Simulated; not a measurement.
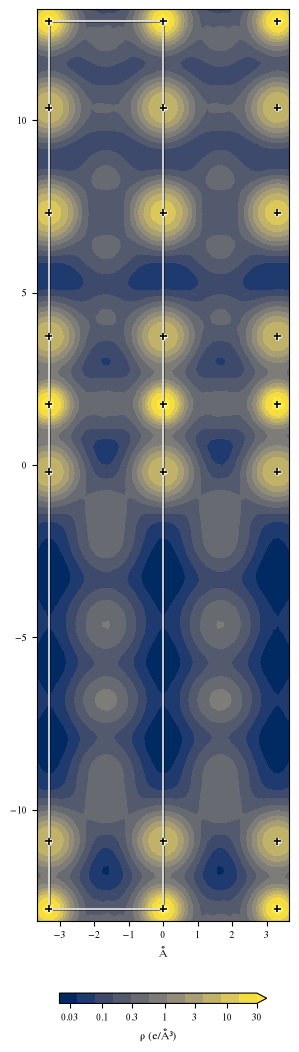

The valence electron density on a plane through atoms (crosses mark nuclei in the plane).

The calculation used DFT PBEsol, scalar-relativistic, plane waves, PAW.

Candidates:
A. ZnInGaO₄, a = 3.31 Å, b = 3.31 Å, c = 25.75 Å, α = 90.00°, β = 90.00°, γ = 120.00°. Space group R3m; a cell that goes back to a database of computed crystals (as listed there, or changed since), not necessarily the ambient phase.
B. Au, a = 4.08 Å, b = 4.08 Å, c = 4.08 Å, α = 90.00°, β = 90.00°, γ = 90.00°. Space group Fm-3m; computed without spin polarisation.

Which candidate gave the map?

Answer. Candidate A: ZnInGaO₄ on the (100) plane of the conventional cell, which holds Zn, In, Ga and O. Zn–O (1.97 Å): the density is about 0.62 e/Å³ at the midpoint. Ga–O (1.95 Å): ρ is about 0.68 e/Å³ halfway.

Timing: of two timed runs behind this (PBEsol cell relaxation), the shorter needed 6.5 s of wall time and the longer 5 min, on 2 threads of Arm Neoverse V2 or Intel Xeon Platinum 8259CL (Skylake/Cascade Lake). The hosts were shared, and the program was a development build.
